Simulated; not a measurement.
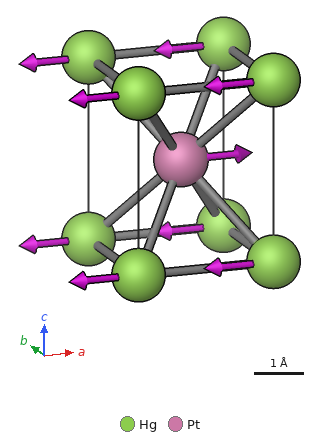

The lowest optical mode of solid HgPt at 0.98 times its rest volume, space group P4/mmm (No. 123), at the zone centre. Displacements are drawn as purple arrows; their common scale and sign are arbitrary. The picture is a ball-and-stick view of the cell of the calculation, seen from a free direction.

All numbers below come from DFT PBEsol, scalar-relativistic, plane waves, PAW.

Input file:
```yaml
crystal:
  lattice:
    - [2.9500772299, 0.0, 0.0]
    - [0.0, 2.9500772299, 0.0]
    - [0.0, 0.0, 3.8660809738]
  atoms:
    - { symbol: Hg, position: [0.0, 0.0, 0.0] }
    - { symbol: Pt, position: [0.5, 0.5, 0.5] }
basis:
  ecutwfc: 420
kpoints:
  mp_grid: { grid: [14, 14, 12] }
hamiltonian:
  xc: pbesol
scf:
  occupations: { method: fermi_dirac, width: 0.15 }
output:
  eigenvalues: true
phonons:
  method: dfpt
  eigenvectors: true
```

Run as
```bash
dft run input.yaml --threads 1 --pin off --max-ram 3072MiB --backend cpu --events-out ev --progress --plain --runs-dir out
```

The frequencies depend somewhat on the k-mesh and the smearing.

Is this crystal at a minimum with respect to the drawn distortion?

Yes: this softest mode has a real frequency, and so have all others here. That speaks for this wave vector alone: the rest of the zone isn't judged here. This is the E_u mode (doubly degenerate; one member of the set is drawn) at 107 cm⁻¹, the lowest optical level, infrared-active by symmetry. The Pt sublattice moves against the Hg sublattice, along a; the kinetic energy is shared as Pt 51 %, Hg 49 %. In this calculation the crystal has no gap, so free carriers would screen its infrared response.

The PBEsol phonon run behind this took 1.7 min of wall time on one thread of Arm Neoverse V2, with a peak memory of 1.1 GiB. The host was shared with other jobs. The program was a development build.
